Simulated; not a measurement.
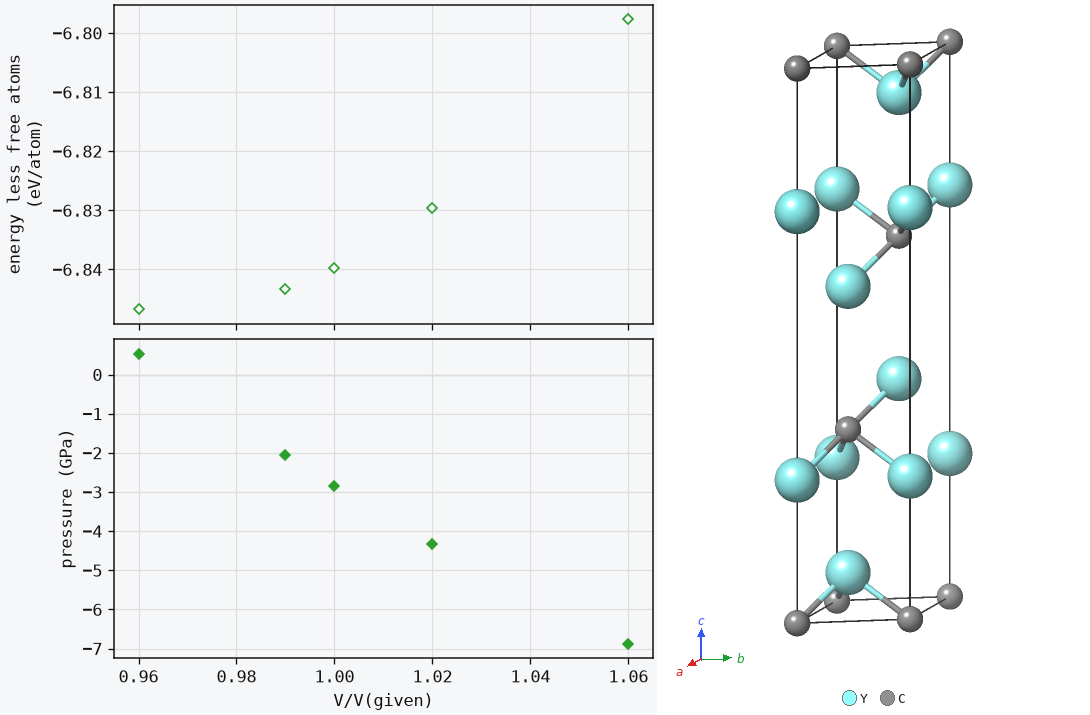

Figure. Energy less free atoms and pressure against V/V(given) for Y₂C, space group R-3m (No. 166). The conventional cell is drawn beside the plot.

V(given) is 22.71 Å³/atom.

The energy less free atoms rises from −6.8467 eV/atom at V/V(given) 0.96 to −6.7977 eV/atom at 1.06. The pressure falls from 0.529 GPa at V/V(given) 0.96 to −6.871 GPa at 1.06, and changes sign near 0.97. The volume at zero pressure from a fit of the pressures is 21.9 Å³/atom. The bulk modulus from that fit is 86.8 GPa.

Calculation: periodic Kohn-Sham DFT of a crystal at fixed atoms, scaled to the stated factor times the given cell; pressure positive in compression, energy less spherical unpolarised free atoms. Level: PBEsol.

- method: all-electron LAPW
- relativity: scalar
- k mesh: 11×11×11
- occupations: Fermi–Dirac
- smearing width: 0.05 eV
- basis error target: 1 (meV/atom)
- nucleus: Gaussian

Cell as given: a = 6.343 Å, b = 6.343 Å, c = 6.343 Å, α = 33.20°, β = 33.20°, γ = 33.20°; 3 atoms.

Caveats: the atomic fractions, and in a volume scan the shape, are frozen while scaling, which makes layered, chain and framework solids too stiff.

Cost: 5 timed runs behind this (inputs of 3 atoms) took 78 to 92 s of wall time each (median 80 s), on one thread of Arm Neoverse V2. Launch command: `dft run input.yaml --threads 1 --pin off --max-ram 4096MiB --backend cpu --events-out ev --progress --plain --runs-dir out`. The hosts were shared, and the program was a development build.
